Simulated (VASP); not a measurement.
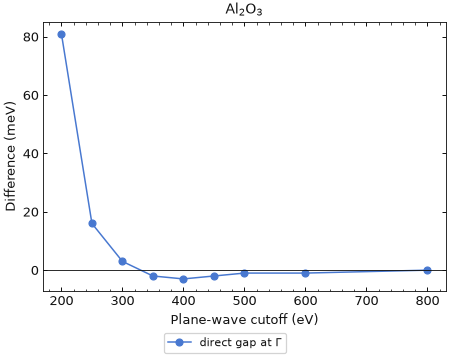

Gaps of Al2O3, space group P1 (No. 1), 10 atoms in the cell, atoms moved at random, drawn with an rms of 0.02 Å (a = 5.25 Å, b = 5.25 Å, c = 5.25 Å, α = 54.35°, β = 54.35°, γ = 54.35°) as the plane-wave cutoff is raised, all else fixed. The plot shows differences from the last run. Method: PBEsol, VASP PAW PBE potentials, release 64 (Al, O_s), no spin polarisation, no spin-orbit coupling, 5×5×5 k mesh, Gaussian smearing of 0.02 eV (VASP 6.6.1).

**How well are these gaps converged with the plane-wave cutoff?**

The direct gap at Γ starts +81 meV from the last run and stays within 10 meV of it from 300 eV on.

```csv
plane-wave cutoff,direct gap at Γ (eV)
200 eV,6.011
250 eV,5.946
300 eV,5.933
350 eV,5.928
400 eV,5.927
450 eV,5.928
500 eV,5.929
600 eV,5.929
800 eV,5.930
```

The PAW data sets were made with another functional. LDA, GGA and most meta-GGA functionals understate gaps. The cell comes from a database of computed structures, and whether it is the stable form of this composition wasn't checked.

Time and hardware: 9 timed runs behind this (PBEsol single point; inputs of 10 atoms) needed 27 s to 8.5 min of wall time each (median 2.9 min), on one MPI rank of Intel Xeon Platinum 8488C (Sapphire Rapids). Launch command: `mpirun -np 1 vasp_std > vasp.out`. The hosts were shared, so the times are rough.
